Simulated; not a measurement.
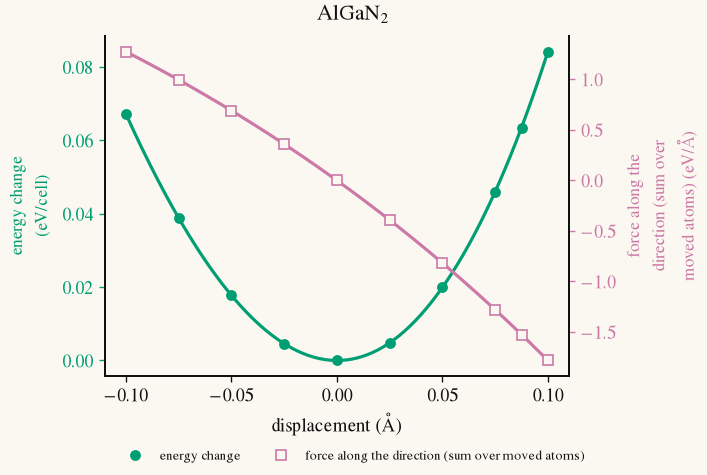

Plotted: energy change and force along the direction (sum over moved atoms) against displacement for AlGaN₂, space group P3m1 (No. 156).

The given structure:
```xyz
4
Lattice="3.1453 0.0000 0.0000 -1.5726 2.7239 0.0000 0.0000 0.0000 5.0969" Properties=species:S:1:pos:R:3 pbc="T T T"
Al    0.0000    0.0000    5.0931
Ga    1.5726    0.9080    2.5340
N     1.5726    0.9080    0.5699
N     0.0000    0.0000    3.2017
```

How it was computed, with an electronic-structure code: one atom of a crystal moved along a line, all else fixed, by plane-wave density functional theory with PAW datasets, free energies less that of the undisturbed cell; scalar-relativistic. Level: r2SCAN, no spin polarisation.

- wave cutoff: 500 eV
- k mesh: 12×12×6
- occupations: Gaussian
- smearing width: 0.05 eV
- k shift: (0, 0, 0) (mesh steps)
- start: as given
- moved atom: 3
- direction: (0, 1, 0) (Cartesian unit vector)

Is the starting structure at a minimum along this coordinate?

Answer. Yes: the energy rises on both sides of the starting structure, which is therefore a minimum along this path.

Read off the course of the force along the direction (sum over moved atoms).

Answer. It falls from 1.27 eV/Å at displacement −0.1000 Å to −1.78 eV/Å at 0.1000 Å, and changes sign near 0.000 Å.

Limits of the calculation: reference crystal is not relaxed.

The computed values:

```
displacement (Å)  energy change (eV/cell)  force along the direction (sum over moved atoms) (eV/Å)
         -0.1000                   0.0673                                                     1.27
         -0.0750                   0.0389                                                     1.00
         -0.0500                   0.0178                                                     0.69
         -0.0250                   0.0046                                                     0.36
          0.0000                   0.0000                                                     0.00
          0.0250                   0.0048                                                    -0.39
          0.0500                   0.0199                                                    -0.82
          0.0750                   0.0460                                                    -1.28
          0.0875                   0.0635                                                    -1.53
          0.1000                   0.0842                                                    -1.78
```

Timing: 10 of the runs behind this (r2SCAN single point; inputs of 4 atoms) took 17 to 22 s of wall time each (median 18 s), on 1 to 2 threads of Arm Neoverse V2 or Intel Xeon Platinum 8259CL (Skylake/Cascade Lake). Launch command of the longest: `dft run input.yaml --threads 1 --pin off --max-ram 2560MiB --backend cpu --events-out ev --progress --plain --runs-dir out`. The hosts were shared, so the times are rough. The program was a development build.
